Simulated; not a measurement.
# Single-point calculation of Cu (part 1 of 2)

- system: Cu (slab, 19 atoms in the cell)
- method: DFT PBEsol, scalar-relativistic, plane waves, PAW, no spin polarisation

The structure derives from an entry of the Crystallography Open Database. It belongs to a series of runs on one base structure; here: (2 2 1) slab cut from the bulk. Figures and captions count atoms from 1; the log counts them from 0 in places.

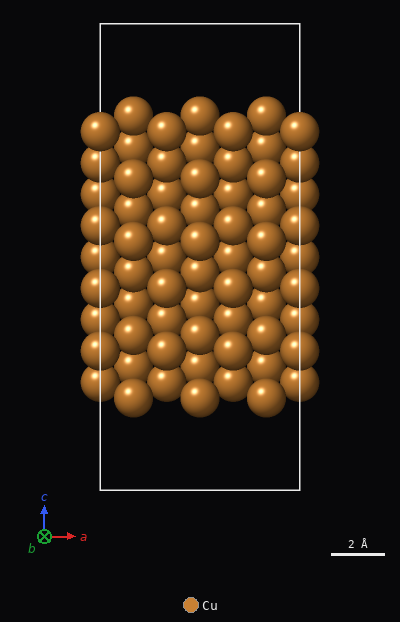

Figure 1. The input geometry (spheres-only view of the 3 × 1 repeat of the cell, with the vacuum cut short, along the b axis). An atom can appear more than once, as a periodic image.

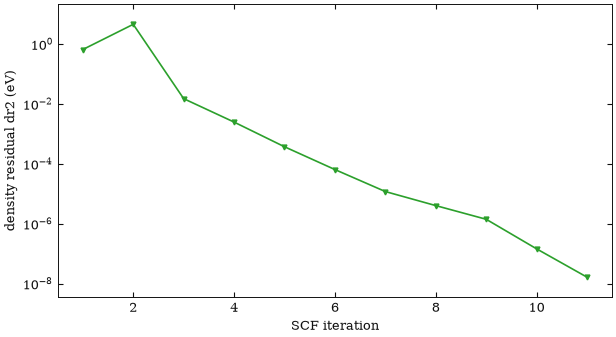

Figure 2. Convergence of the self-consistent field: density residual dr2 against the SCF iteration. The residual comes down, with one marked jump up, by a factor of about 7, at step 2.

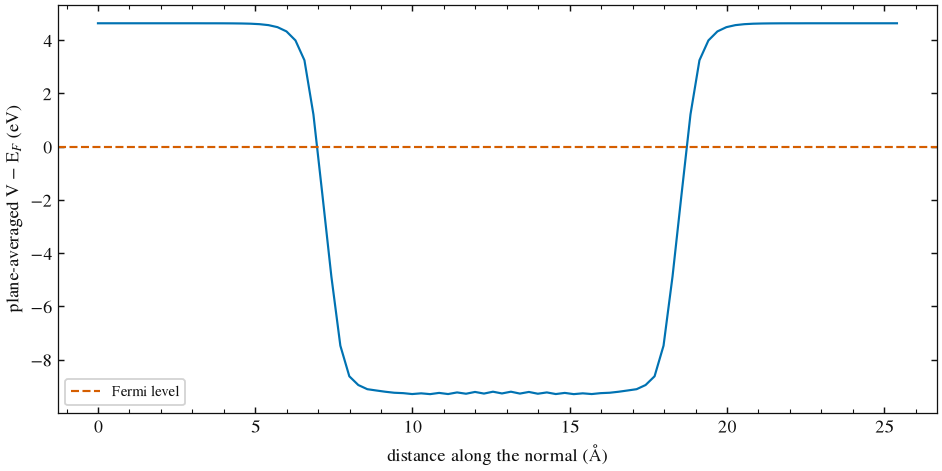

Figure 3. Plane average of the electrostatic potential energy of an electron across the cell, from the Fermi level. The vacuum level lies 4.63 eV above the Fermi level.

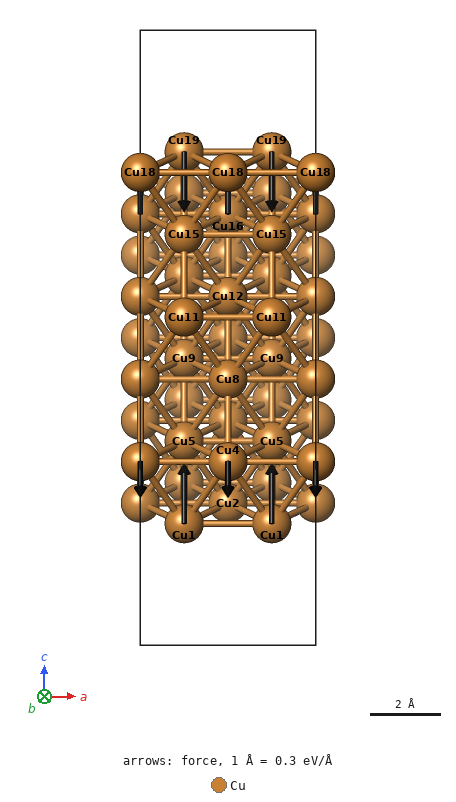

Figure 4. Forces on the atoms as black arrows (ball-and-stick view of the 2 × 1 repeat of the cell, with the vacuum cut short, along the b axis; atoms are numbered from 1 in the order of the input); the smallest are left out. The largest act on Cu1, Cu19 (0.54 eV/Å); Cu4, Cu16 (0.34 eV/Å). The geometry is not a stationary point of this energy.

The input and output of the run follow.

Input
```yaml
crystal:
  lattice:
    - [2.5196845177, 0.0, 0.0]
    - [0.0, 7.5590535531, 0.0]
    - [0.0, 0.0, 25.6901160534]
  atoms:
    - { symbol: Cu, position: [0.5, 0.2777777778, 0.2919410712] }
    - { symbol: Cu, position: [0.0, 0.5555555556, 0.31505873] }
    - { symbol: Cu, position: [0.5, 0.8333333333, 0.3381763887] }
    - { symbol: Cu, position: [0.0, 0.1111111111, 0.3612940475] }
    - { symbol: Cu, position: [0.5, 0.3888888889, 0.3844117062] }
    - { symbol: Cu, position: [0.0, 0.6666666667, 0.407529365] }
    - { symbol: Cu, position: [0.5, 0.9444444444, 0.4306470237] }
    - { symbol: Cu, position: [0.0, 0.2222222222, 0.4537646825] }
    - { symbol: Cu, position: [0.5, 0.5, 0.4768823412] }
    - { symbol: Cu, position: [0.0, 0.7777777778, 0.5] }
    - { symbol: Cu, position: [0.5, 0.0555555556, 0.5231176588] }
    - { symbol: Cu, position: [0.0, 0.3333333333, 0.5462353175] }
    - { symbol: Cu, position: [0.5, 0.6111111111, 0.5693529763] }
    - { symbol: Cu, position: [0.0, 0.8888888889, 0.592470635] }
    - { symbol: Cu, position: [0.5, 0.1666666667, 0.6155882938] }
    - { symbol: Cu, position: [0.0, 0.4444444444, 0.6387059525] }
    - { symbol: Cu, position: [0.5, 0.7222222222, 0.6618236113] }
    - { symbol: Cu, position: [0.0, 0.0, 0.68494127] }
    - { symbol: Cu, position: [0.5, 0.2777777778, 0.7080589288] }
basis:
  ecutwfc: 420
kpoints:
  mp_grid: { grid: [14, 5, 1] }
hamiltonian:
  xc: pbesol
scf:
  occupations: { method: gaussian, width: 0.1 }
output:
  forces: true
  stress: true
  eigenvalues: true
efield:
  axis: 3
  dipole_correction: true
  ramp_width: 0.04
```

Run as:
```bash
dft run input.yaml --threads 4 --pin off --max-ram 10240MiB --backend cpu --events-out ev --progress --plain --runs-dir out
```

Output
```
Engine: dft, x86_64-unknown-linux-gnu
Pseudopotentials: kind: paw
Pseudopotential: Cu, paw, valence charge 19, recommended cutoff 420 eV (normal), Cu.paw
Functional definition: PBEsol
  exchange = pbesol_x
  correlation = pbesol_c
Crystal: 19 atoms, lattice volume = 489.305 Å³
Basis set: ecut = 420 eV, 9565 PW (Γ), exchange–correlation on 36×108×360 points (8 copies of the dense FFT grid, shifted against one another)
Bands: 217, of which v1, the nominal top of the filled ones, is band 181 counted from 1 (180 counted from 0)
Symmetry: 2 space group operations
k-points: 24 of 70 (time reversal used)
Non-local potential: Cu, projectors of the file, l = 0: 3, l = 1: 2, l = 2: 3, l = 3: 1
PAW form: soft (Blöchl's): semilocal exchange-correlation on the pseudo side does not see the compensation charge
PAW frozen core: Cu, regenerated for the run's functional, and the local potential with it (the file was generated under x = pbe(κ = 0.804, μ = 0.2195149727645171), c = pbe(β = 0.06672455060314922))
PAW one-centre angular grid: Cu, 590 points (default); XC on 64 Gauss nodes
Initial density: superposition of atomic densities (neutral atoms: chi_scale 0, normalization atom), corrected by the library's trained network
Initial wavefunctions: pseudopotential atomic-orbital guess
Functional: x = pbesol(κ = 0.804, μ = 0.12345679012345678), c = pbesol(β = 0.046)
SCF iter   1: F=—  HF=-125182.330975 eV  |F-HF|=—  |Δ(HF+E_count)|=         —  Δρ=1.42e-2  dr2=6.60e-1  ethr=1.77e-3  p=0.000 e·Å  D=4.01e-12 V/Å  ΔV_dip=-0.00 eV  dr2_dipole=2.16e-8  V_vac-E_F(+/−)=4.52/4.52 eV  ⟨swp⟩=6.4  Hψ=20457  notcnv=0  defer=367
efield: sawtooth ramp at fractional position 0.9800 (placed from the atoms, in the widest stretch of the axis that holds none; the zero of the levels goes with the place), width 0.0400; the density the first Hamiltonian is built on has a dipole p = 0.000 e·Å; the dipole correction subtracts the counter field D = 4.01e-12 V/Å, which shifts the + side's vacuum level by -0.00 eV against the − side's; the planar-averaged density in the ramp window peaks in size at 4.3e-5 e/Å³
preconditioner: auto → LDOS  [metal: Δε(μ)=0.029 eV  Ē_g=8.667 eV  σ=0.100 eV  W_gap=0.16  n_scr=116 (ndim 8)  ℏωp=24.3 eV  f_vac=0.522  D(μ)=5.52/eV (n_scr^D=28)  β→1.0]
SCF iter   2: F=—  HF=-125183.441182 eV  |F-HF|=—  |Δ(HF+E_count)|=    1.11e0  Δρ=4.17e-2  dr2=4.59e0  ethr=1.83e-4  p=0.000 e·Å  D=3.68e-6 V/Å  ΔV_dip=-0.00 eV  dr2_dipole=7.64e-8  V_vac-E_F(+/−)=4.77/4.77 eV  ⟨swp⟩=3.0  Hψ=12568  notcnv=0  defer=687  recentre
SCF iter   3: F=—  HF=-125182.229189 eV  |F-HF|=—  |Δ(HF+E_count)|=    1.21e0  Δρ=2.37e-3  dr2=1.51e-2  ethr=1.83e-4  p=0.000 e·Å  D=2.20e-6 V/Å  ΔV_dip=-0.00 eV  dr2_dipole=1.30e-8  V_vac-E_F(+/−)=4.62/4.62 eV  ⟨swp⟩=2.6  Hψ=10270  notcnv=0  defer=685
SCF iter   4: F=—  HF=-125182.223660 eV  |F-HF|=—  |Δ(HF+E_count)|=   5.53e-3  Δρ=8.32e-4  dr2=2.49e-3  ethr=4.17e-6  p=0.000 e·Å  D=9.10e-7 V/Å  ΔV_dip=-0.00 eV  dr2_dipole=6.59e-10  V_vac-E_F(+/−)=4.63/4.63 eV  ⟨swp⟩=3.1  Hψ=9678  notcnv=0  defer=685
SCF iter   5: F=—  HF=-125182.223513 eV  |F-HF|=—  |Δ(HF+E_count)|=   1.47e-4  Δρ=3.27e-4  dr2=3.73e-4  ethr=6.91e-7  p=0.000 e·Å  D=7.13e-7 V/Å  ΔV_dip=-0.00 eV  dr2_dipole=1.93e-10  V_vac-E_F(+/−)=4.63/4.63 eV  ⟨swp⟩=2.0  Hψ=7714  notcnv=0  defer=685
SCF iter   6: F=—  HF=-125182.223559 eV  |F-HF|=—  |Δ(HF+E_count)|=   4.52e-5  Δρ=1.26e-4  dr2=6.46e-5  ethr=1.03e-7  p=0.000 e·Å  D=3.41e-7 V/Å  ΔV_dip=-0.00 eV  dr2_dipole=1.90e-11  V_vac-E_F(+/−)=4.63/4.63 eV  ⟨swp⟩=2.2  Hψ=7018  notcnv=0  defer=685
SCF iter   7: F=—  HF=-125182.223753 eV  |F-HF|=—  |Δ(HF+E_count)|=   1.94e-4  Δρ=4.20e-5  dr2=1.19e-5  ethr=1.79e-8  p=0.000 e·Å  D=2.03e-7 V/Å  ΔV_dip=-0.00 eV  dr2_dipole=3.25e-11  V_vac-E_F(+/−)=4.63/4.63 eV  ⟨swp⟩=2.2  Hψ=6974  notcnv=0  defer=685
SCF iter   8: F=—  HF=-125182.223759 eV  |F-HF|=—  |Δ(HF+E_count)|=   6.20e-6  Δρ=3.21e-5  dr2=4.04e-6  ethr=3.30e-9  p=0.000 e·Å  D=1.29e-7 V/Å  ΔV_dip=-0.00 eV  dr2_dipole=6.84e-13  V_vac-E_F(+/−)=4.63/4.63 eV  ⟨swp⟩=2.1  Hψ=7015  notcnv=0  defer=685
SCF iter   9: F=—  HF=-125182.223761 eV  |F-HF|=—  |Δ(HF+E_count)|=   1.60e-6  Δρ=2.08e-5  dr2=1.41e-6  ethr=1.12e-9  p=0.000 e·Å  D=6.54e-8 V/Å  ΔV_dip=-0.00 eV  dr2_dipole=3.26e-13  V_vac-E_F(+/−)=4.63/4.63 eV  ⟨swp⟩=2.5  Hψ=7659  notcnv=0  defer=685
SCF iter  10: F=—  HF=-125182.223761 eV  |F-HF|=—  |Δ(HF+E_count)|=   1.86e-7  Δρ=5.51e-6  dr2=1.45e-7  ethr=3.90e-10  p=0.000 e·Å  D=4.02e-8 V/Å  ΔV_dip=-0.00 eV  dr2_dipole=2.58e-12  V_vac-E_F(+/−)=4.63/4.63 eV  ⟨swp⟩=2.2  Hψ=7694  notcnv=0  defer=685
SCF iter  11: F=-125182.223761 eV  HF=-125182.223761 eV  |F-HF|=6.80e-8  |Δ(HF+E_count)|=   2.29e-7  Δρ=2.14e-6  dr2=1.64e-8  ethr=2.77e-11  p=0.000 e·Å  D=5.69e-9 V/Å  ΔV_dip=-0.00 eV  dr2_dipole=1.32e-14  V_vac-E_F(+/−)=4.63/4.63 eV  ⟨swp⟩=15.1  Hψ=27853  notcnv=0
SCF 1 converged in 11 iterations: F = -125182.223761 eV  dr2 = 1.64e-8
  greatest PAW one-centre occupation: 1.000 electrons in one spin orbital (limit 2), on the Cu atom at site 0 (counted from 0), in its partial waves of l = 0
SCF converged after 11 iterations
Free energy (F): -125182.223761 eV
Harris-Foulkes:  -125182.223761 eV  (|F-HF|=6.80e-8)
Internal energy: -125182.200803 eV  (E = F + TS)
E sigma→0 (E₀):  -125182.212282 eV
Entropy (-TS):   -0.022958 eV (-1.208 meV/atom)
Fermi energy:    5.126916 eV
Dipole field:    D = 0.000000 V/Å  (p = 0.000000 e·Å, saw-weighted, corrected)
Work function:   Φ+ = 4.6337 eV   Φ− = 4.6337 eV
Levels:          The Fermi level and band energies are counted from a zero that moves with the ramp; work functions are not
--- Per-component energies (eV) ---
  E_band       = -10983.578810
  E_kinetic    = 5705.415245
  E_local      = -909991.860069  (includes V_loc(G=0)·N_el)
  E_nonlocal   = 7452.368974
  E_hartree    = 448298.171503
  E_xc         = -1686.903575
  E_vxc        = -2186.180290  (∫ρ·V_xc dr)
  E_paw        = -30911.497132  (= ΣΔE_a)
  E_vpaw       = -8559.713791  (= ΣTr[D̂ρ^β])
  E_aug_tail   = 0.004390  (compensation charges beyond the density's cutoff)
  E_efield     = 0.000000  (sawtooth field / dipole correction)
  E_vefield    = 0.000000  (∫n·V_field dr)
  E_ewald      = 355948.182020
  E_core_change = 3.917842  (= ΣΔE_core)
  E_smearing   = -0.022958  (= −TS)
  E_closure    = 0.000000  (closes the sum)
  Σ components = -125182.223761   (vs F -125182.223761, Δ=0.00e0)
--- Forces (eV/Å), atoms counted from 1 ---
  atom   1  Cu     0.00000000     0.12322789     0.52596495
  atom   2  Cu     0.00000000    -0.07574397     0.05399779
  atom   3  Cu     0.00000000     0.00960527     0.01657793
  atom   4  Cu     0.00000000    -0.12534283    -0.31528662
  atom   5  Cu     0.00000000    -0.03333883    -0.05908236
  atom   6  Cu     0.00000000     0.03236491    -0.05548475
  atom   7  Cu     0.00000000     0.04132948    -0.00632145
  atom   8  Cu     0.00000000     0.02322657     0.02780556
  atom   9  Cu     0.00000000     0.01613832    -0.02087252
  atom  10  Cu     0.00000000    -0.00000001    -0.00000005
  atom  11  Cu     0.00000000    -0.01613833     0.02087260
  atom  12  Cu     0.00000000    -0.02322635    -0.02780567
  atom  13  Cu     0.00000000    -0.04132947     0.00632155
  atom  14  Cu     0.00000000    -0.03236497     0.05548481
  atom  15  Cu     0.00000000     0.03333884     0.05908242
  atom  16  Cu     0.00000000     0.12534255     0.31528659
  atom  17  Cu     0.00000000    -0.00960527    -0.01657778
  atom  18  Cu     0.00000000     0.07574412    -0.05399772
  atom  19  Cu     0.00000000    -0.12322774    -0.52596480
  max |Σ_I F_I| component: 5.08e-7 eV/Å
--- Stress (GPa, compression-positive) ---
       -1.686764       0.000000       0.000000
        0.000000      -1.677626       0.012571
        0.000000       0.012571      -1.123468
  P = ⅓ Tr σ = -1.4960 GPa (-14.960 kbar)
--- Band table (eV; the first three rows and the last of 24) ---
```

Timing: the PBEsol single point behind this (19 atoms in its input) took 71 s (wall time) on 4 threads of Intel Xeon 6975P-C (Granite Rapids), with a peak memory of 3.2 GiB. The host was shared, and the program was a development build.
